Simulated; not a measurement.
**Hf11TiS36 (cell with a defect): density, localisation and related maps**

```
Ti Hf S
1.0
     3.88683    0.00000    9.02368
   -10.07788    0.00000   -0.03552
     0.00000  -10.70401    0.00000
Ti Hf S
1 11 36
Cartesian
  -4.3599 -4.4600 5.8349
  -4.3602 -0.9147 5.8584
  -4.3602 -8.0053 5.8584
  0.6789 -4.4600 5.8947
  0.6792 -0.8932 5.8900
  0.6792 -8.0267 5.8900
  -1.8364 -6.2363 3.1357
  -1.8364 -2.6838 3.1357
  -1.8336 -9.8120 3.1281
  -6.8648 -6.2361 3.1161
  -6.8648 -2.6840 3.1161
  -6.8673 -9.8120 3.1087
  -0.7775 -4.4600 1.5976
  -0.7856 -0.8966 1.5945
  -0.7856 -8.0234 1.5945
  -5.8185 -4.4600 1.5671
  -5.8115 -0.8971 1.5801
  -5.8115 -8.0229 1.5801
  -5.4005 -6.1536 7.3245
  -5.4005 -2.7663 7.3245
  -5.4105 -9.8120 7.3959
  -0.3724 -6.2461 7.4312
  -0.3724 -2.6739 7.4312
  -0.3722 -9.8120 7.4256
  -4.3539 -6.1856 4.0378
  -4.3539 -2.7344 4.0378
  -4.3538 -9.8120 4.0163
  0.6855 -6.2379 4.0384
  0.6855 -2.6821 4.0384
  0.6856 -9.8120 4.0332
  -1.8620 -4.4600 4.9885
  -1.8389 -0.8929 4.9837
  -1.8389 -8.0270 4.9837
  -6.8523 -4.4600 4.9693
  -6.8748 -0.8929 4.9642
  -6.8748 -8.0272 4.9642
  -3.3315 -6.1550 7.3363
  -3.3315 -2.7650 7.3363
  -3.3197 -9.8120 7.4047
  1.7204 -6.2462 7.4407
  1.7204 -2.6738 7.4407
  1.7212 -9.8120 7.4345
  -2.8704 -4.4600 1.5757
  -2.8793 -0.8970 1.5910
  -2.8793 -8.0231 1.5910
  -7.9119 -4.4600 1.5650
  -7.9058 -0.8966 1.5655
  -7.9058 -8.0235 1.5655
```

The program warned that a starting moment wasn't kept; spin-polarised, but the moments vanished.

All numbers below come from an electronic-structure code, DFT PBEsol, scalar-relativistic, plane waves, PAW.

Core electrons are frozen (PAW), and the valence fields are smoothed inside the atomic spheres.

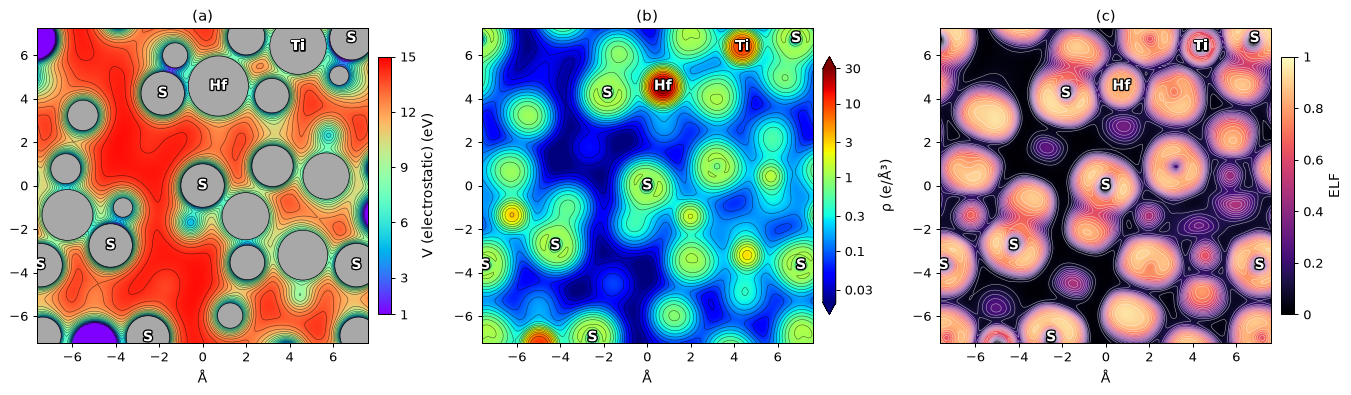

Figure 1. (a) electrostatic potential (local pseudopotential plus Hartree) felt by an electron; (b) valence electron density; (c) electron localisation function on the (111) plane of the calculation cell. Grey discs cover the atomic cores in the potential map.

> Interpret the plot.

- The plane passes through Ti, Hf and S nuclei.
- Atoms just off the plane (Hf, 0.7 Å away and S, 0.3 Å away) can leave unmarked features too.
- Ti–S (2.49 Å): the density is about 0.42 e/Å³ at the midpoint; the ELF peaks at about 0.85 in the valence shell of S, 0.8 Å from its nucleus, and is about 0.45 at the midpoint.
- Hf–S (2.59 Å): ρ at the midpoint is about 0.42 e/Å³; the ELF peaks at about 0.85 in the valence shell of S, 0.8 Å from its nucleus, and is about 0.35 at the midpoint.
- Between the atoms the lowest density in this plane is 0.01 e/Å³.
- The features right at Ti and Hf lie inside the PAW spheres, where the map follows smoothed inner orbitals and isn't to be read closely.
- Outside the cores the potential energy rises away from the atoms and is highest about 2.0 Å from the nearest atoms; its zero is arbitrary.

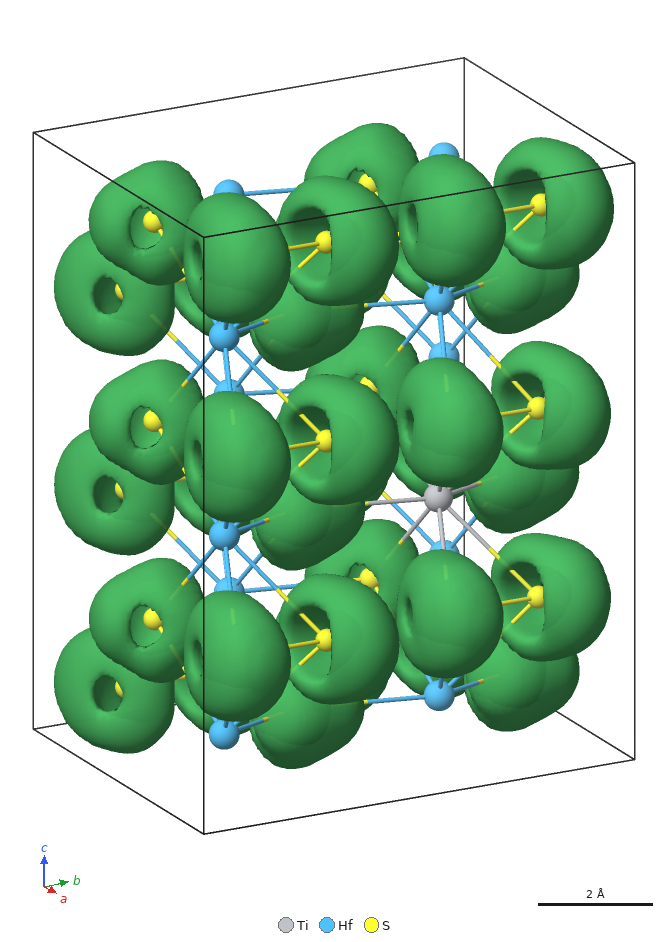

Figure 2. Isosurface of the ELF at 0.8 (green), seen slightly off an axis. Only the valence region is drawn (cores and ρ < 0.01 e/Å³ removed). Sticks mark near contacts.

> What do the ELF domains correspond to?

The surface consists of 36 regions wrapped around S (the valence shell of each), counted in one cell of 48 atoms. Regions shared between cells count once. Along the contacts the grid gives the following. S–S (2.07 Å): the ELF peaks at about 0.75 between the atoms. Ti–S (2.48 Å): the ELF peaks at about 0.85 in the valence shell of S, 0.8 Å from its nucleus, and is about 0.45 at the midpoint.

> Metal or insulator at this level of theory?

It is gapped, with a Kohn–Sham gap of 1.3 eV at the computed k-points, an upper bound to the gap of this method.

Run time: the PBEsol relaxation behind this (48 atoms in its input) took 5 min of wall time on 4 threads of Intel Xeon 6975P-C (Granite Rapids), with a peak memory of 5.4 GiB. Command: `dft run input.yaml --threads 4 --pin off --max-ram 10240MiB --backend cpu --events-out ev --progress --plain --runs-dir out`. The host was shared, so the time is rough. The program was a development build.
